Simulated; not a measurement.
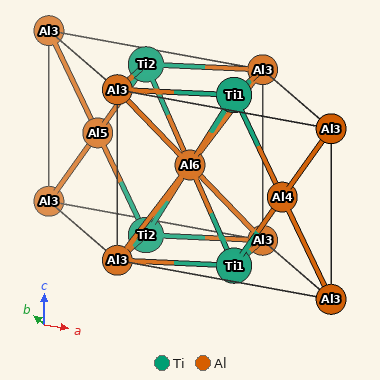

The system is TiAl2 (Cmmm, No. 65; 6 atoms in the cell); the picture shows the reference structure. 
- The energy is mapped over volume and the cell's shape.
- The first coordinate is: volume per atom; the second: stretch along c over the lengths across it, relative to the relaxed cell.
- Nothing is relaxed (fractional coordinates fixed).
- The scan uses a 7 × 7 grid.
- Points are written as (first, second).
- All energies are given in meV/atom relative to the lowest grid point.
- These are results of DFT PBE, scalar-relativistic, plane waves, PAW, not measurements. Settings: cutoff 520 eV, k-mesh 12×12×12, gaussian smearing 0.15 eV, no spin polarisation.

Its coordinates:

```
CELL_PARAMETERS angstrom
1.96651 -6.07397 0.00000
1.96651 6.07397 0.00000
0.00000 0.00000 4.00750
ATOMIC_POSITIONS crystal
Ti 0.65602 0.34398 0.00000
Ti 0.34398 0.65602 0.00000
Al 0.00000 0.00000 0.00000
Al 0.82709 0.17291 0.50000
Al 0.17291 0.82709 0.50000
Al 0.50000 0.50000 0.50000
```

The input of one point:

```yaml
crystal:
  lattice:
    - [1.9665104883, -6.0739743054, 0.0]
    - [1.9665104883, 6.0739743054, 0.0]
    - [0.0, 0.0, 4.007503909]
  atoms:
    - { symbol: Ti, position: [0.6560238671, 0.3439761329, 0.0] }
    - { symbol: Ti, position: [0.3439761329, 0.6560238671, 0.0] }
    - { symbol: Al, position: [0.0, 0.0, 0.0] }
    - { symbol: Al, position: [0.8270925779, 0.1729074221, 0.5] }
    - { symbol: Al, position: [0.1729074221, 0.8270925779, 0.5] }
    - { symbol: Al, position: [0.5, 0.5, 0.5] }
basis:
  ecutwfc: 520.0
kpoints:
  mp_grid: { grid: [12, 12, 12] }
hamiltonian:
  xc: pbe
  pseudopotentials: { kind: paw, paw: { folder: soft_1 } }
scf:
  occupations: { method: gaussian, width: 0.15 }
output:
  forces: true
  stress: true
  eigenvalues: true
  write_density: true
  write_potential: true
  elf: true
  volumetric_format: npy
```

Range: volume per atom from 14.04 to 17.87 Å³; stretch along c over the lengths across it, relative to the relaxed cell from 0.923 to 1.083.

### What landscape does the calculation give?

The lowest grid point is at (15.96 Å³, 1.000). It is the only kind of minimum in the scanned range. The highest grid point, (14.04 Å³, 1.083), lies 134 meV/atom above the lowest. Round the minimum the two coordinates are nearly uncoupled.

| second ↓, first → | 14.04 | 14.68 | 15.32 | 15.96 | 16.59 | 17.23 | 17.87 |
| --- | --- | --- | --- | --- | --- | --- | --- |
| 1.083 | 134 | 74 | 41 | 29 | 35 | 55 | 87 |
| 1.055 | 114 | 56 | 24 | 13 | 20 | 41 | 74 |
| 1.027 | 102 | 45 | 13 | 3 | 11 | 33 | 67 |
| 1.000 | 97 | 40 | 9 | 0 | 8 | 30 | 65 |
| 0.974 | 99 | 43 | 12 | 3 | 11 | 34 | 68 |
| 0.948 | 108 | 51 | 21 | 11 | 20 | 42 | 76 |
| 0.923 | 122 | 66 | 35 | 25 | 33 | 55 | 88 |

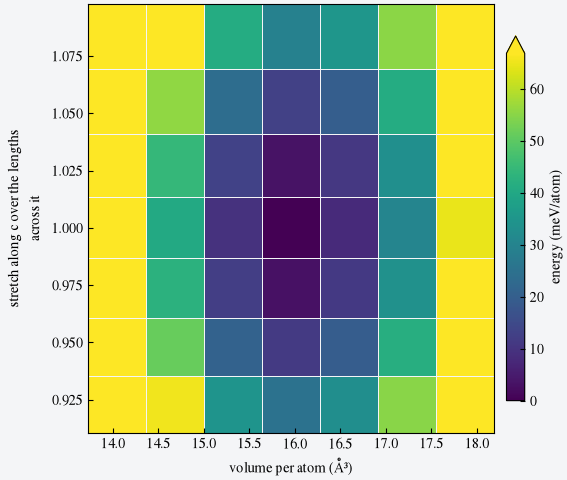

In the figure: one coloured cell a grid point, one colour for all values above the top of the scale.

Each point was launched as `dft run input.yaml --threads 4 --pin off --max-ram 8192MiB --backend cpu --events-out ev --progress --plain --runs-dir out`. Time for the 49 points that were run: 13 min on 4 threads of Intel(R) Xeon(R) Platinum 8488C (Sapphire Rapids) (shared host).
